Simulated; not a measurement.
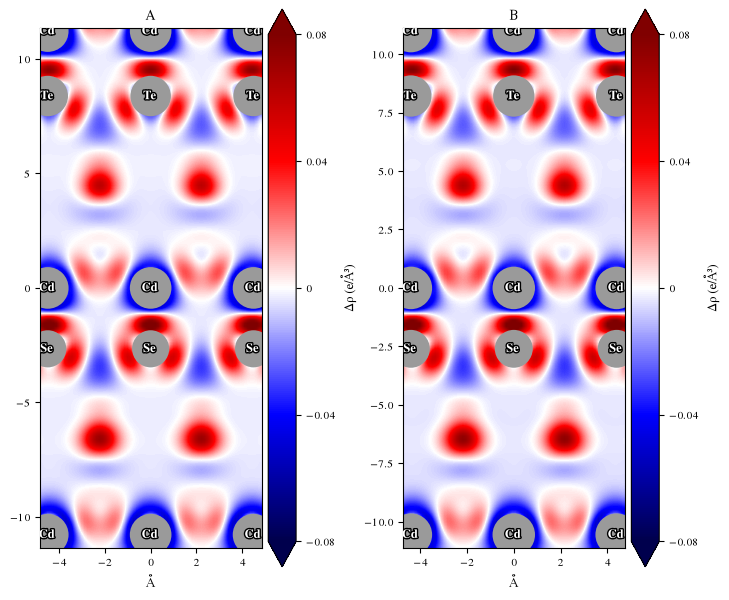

Cd₂TeSe: deformation density on the (010) plane of the conventional cell at two volumes, with the same fractional coordinates and one colour scale. Grey discs cover the cores. Panel B has 94 % of the volume of panel A.

Space group R3m. The cell comes from a database of computed structures, not from a measurement.

Method: DFT r2SCAN, scalar-relativistic, plane waves, PAW.

> What changes between the database cell and the scaled one?

From A to B, Cd–Se goes from 2.66 to 2.60 Å, and Δρ at its midpoint from +0.060 to +0.063 e/Å³. From A to B, Cd–Te goes from 2.80 to 2.74 Å, and Δρ at its midpoint from +0.066 to +0.070 e/Å³. The pressure is −0.1 GPa in A and 3.1 GPa in B. Bader charges in A: Cd +0.65 to +0.79, Te −0.61 and Se −0.82 e; in B: Cd +0.62 to +0.78, Te −0.59 and Se −0.81 e. The rearranged charge is 0.22 e an atom in A and 0.22 e in B.

Of two timed runs behind this (inputs of 4 atoms), the shorter needed 80 s of wall time and the longer 82 s, on one thread of Intel Xeon 6975P-C (Granite Rapids). The hosts were shared, and the program was a development build.
